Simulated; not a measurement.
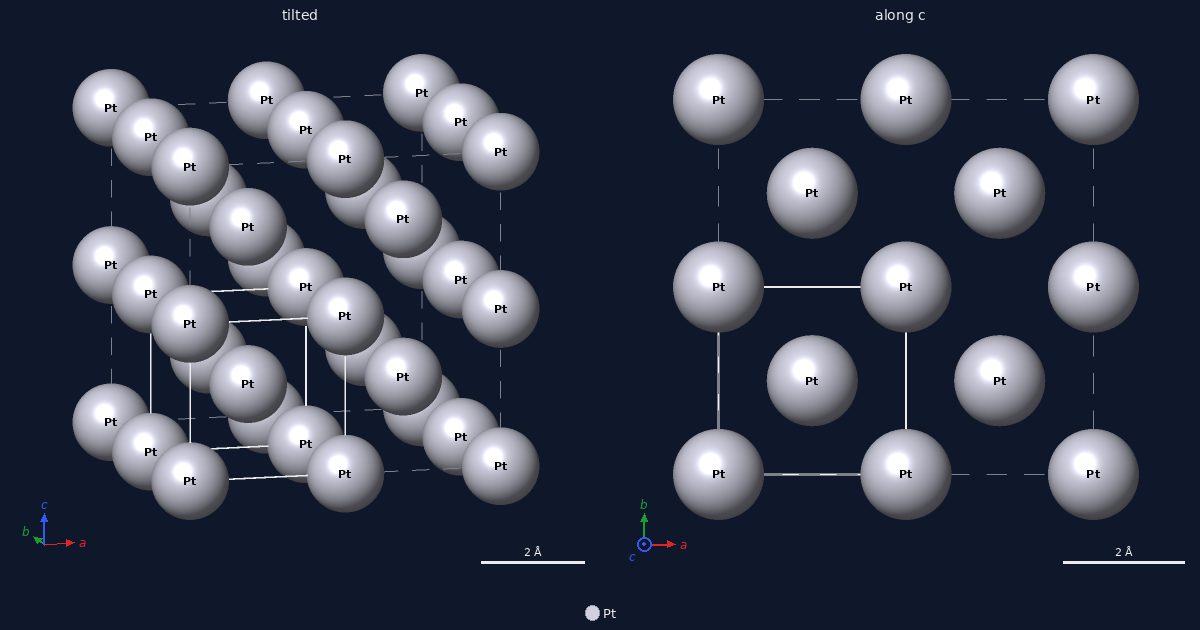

Shown here is a spheres-only view of the crystal, taken slightly off an axis and along the c axis. The solid frame is a single conventional unit cell within a 2×2×2 block.

Pt, space group Im-3m (No. 229), a = 3.12 Å, b = 3.12 Å, c = 3.12 Å, α = 90.00°, β = 90.00°, γ = 90.00°.

Setup: unnamed code, DFT r2SCAN, scalar-relativistic, plane waves, PAW; plane-wave cutoff 500 eV, k-points about 0.13 Å⁻¹ apart, Gaussian smearing of 0.15 eV, no spin polarisation.

What does the calculation say: metal or gapped?

Answer. No gap: in this calculation bands cross the Fermi level.

Would the cell expand or shrink if it could?

Answer. The computed pressure is 5.0 GPa (compressed: it would expand).

Provenance: a structure listed in the Materials Project. The cell was then strained or its atoms displaced on purpose. A calculation with the program used it as input.

At this level of theory the run's own cell isn't at rest (compressed, at 5 GPa), so its distances can differ from those at equilibrium, the more so the softer the solid.

Run time: the r2SCAN single point behind this took 9.2 s on one thread of Arm Neoverse V1, with a peak memory of 0.37 GiB. Command: `dft run input.yaml --threads 1 --pin off --max-ram 2560MiB --backend cpu --events-out ev --progress --plain --runs-dir out`. The host was shared, and the program was a development build.
